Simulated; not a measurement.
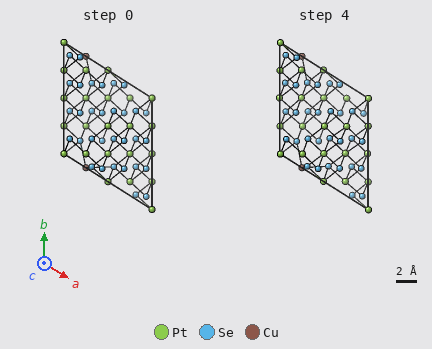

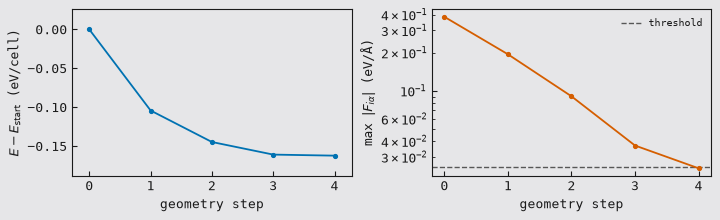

First and last geometry of a relaxation of a defect cell of composition CuPt16Se32, with the history of the run. The picture is a ball-and-stick view of the cell of the calculation, seen along the c axis.

Case: Cu interstitial, charge +0, atoms relaxed at the host's cell.

Level of theory: DFT PBE, scalar-relativistic, plane waves, PAW. (plane-wave cutoff 420 eV; k-point mesh 2 × 2 × 2; occupations gaussian; smearing width 0.01 eV; mesh shifted by (0.5, 0.5, 0.5); collinear spin; atoms relaxed in a fixed cell; force threshold 0.025 eV/Å; at most 45 steps)

**Did the run converge, and what did it change?**

It converged. The energy falls by 0.162 eV per cell of the calculation in 4 geometry steps. The largest force component goes from 0.38 to 0.024 eV/Å. The largest moves, 0.16 Å, are those of Se atoms. By element the largest moves are Se 0.16 Å, Pt 0.09 Å. Cu stays in place. The cell doesn't change. Among the contacts that change: Cu–Se 2.910 → 2.773 Å, Cu–Se 2.910 → 2.826 Å, Pt–Se 2.530 → 2.593 Å, Pt–Se 2.530 → 2.572 Å. Bond angles that change, for instance: Se–Pt–Se 95.7° → 93.4°, Se–Cu–Se 99.7° → 97.4°, Se–Cu–Se 80.3° → 82.5°. The program noted that the starting moments weren't kept.

```json
{"step": "0", "E − E(0), meV/atom": "0.00", "largest force component, eV/Å": "0.3844"}
{"step": "1", "E − E(0), meV/atom": "-2.13", "largest force component, eV/Å": "0.1944"}
{"step": "2", "E − E(0), meV/atom": "-2.95", "largest force component, eV/Å": "0.0905"}
{"step": "3", "E − E(0), meV/atom": "-3.28", "largest force component, eV/Å": "0.0369"}
{"step": "4", "E − E(0), meV/atom": "-3.31", "largest force component, eV/Å": "0.0244"}
```

Cost: the PBE relaxation behind this (49 atoms in its input) needed 5.5 min (wall time) on 4 threads of AMD EPYC 9R45 (Zen 5), with a peak memory of 7.5 GiB. The command was `dft run input.yaml --threads 4 --pin off --max-ram 10240MiB --backend cpu --events-out ev --progress --plain --runs-dir out`. The machine was shared with other jobs. The program was a development build.
